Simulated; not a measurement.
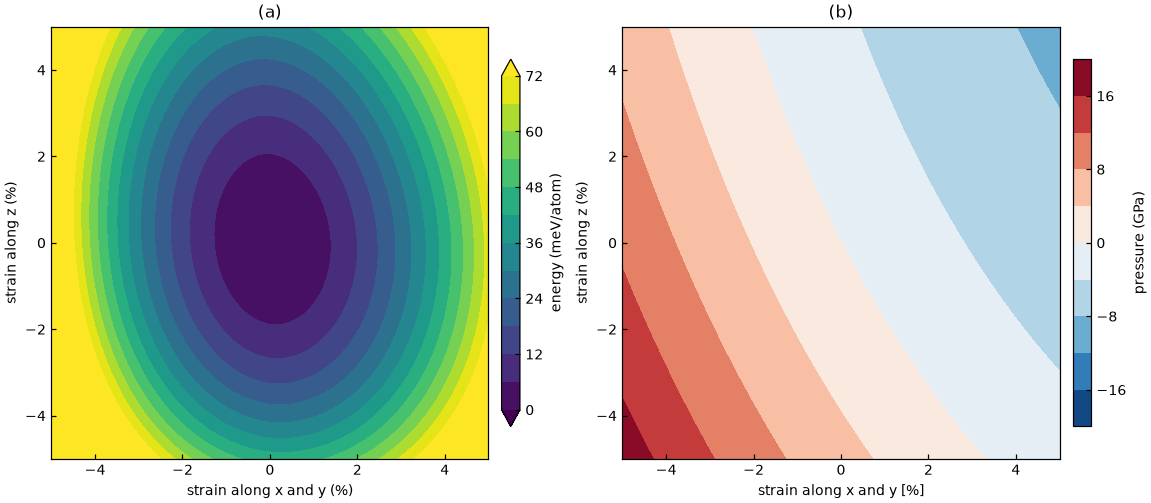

SiGe (P6_3mc, No. 186; 4 atoms in the cell). The cell is strained homogeneously, by one strain along x and y and another along z, with fractional coordinates fixed (x along [1 0 0], z along [0 0 1] of the conventional cell). Coordinates scanned: (1) strain along x and y; (2) strain along z. Grid: 5 × 5 points. Points are written as (first, second). Energies are in meV/atom, from the lowest grid point. The reference cell is the one listed in the database, not relaxed at this level. The calculation used DFT r2SCAN, scalar-relativistic, plane waves, PAW. Settings: cutoff 500 eV, k-mesh 12×12×4 in the order of the run's cell vectors, gaussian smearing 0.05 eV, no spin polarisation.

Panel (a) is the energy and panel (b) the computed pressure on the same grid.

In the figure: filled contours, one colour for all values above the top of the scale. Between grid points the surface is interpolated.

Q: How does the pressure vary over the map, and what is it at the lowest grid point?

A: It runs from −8.8 GPa at (5.0 %, 5.0 %) to 18.2 GPa at (−5.0 %, −5.0 %). At the lowest grid point, (0.0 %, 0.0 %), it is 0.0 GPa.
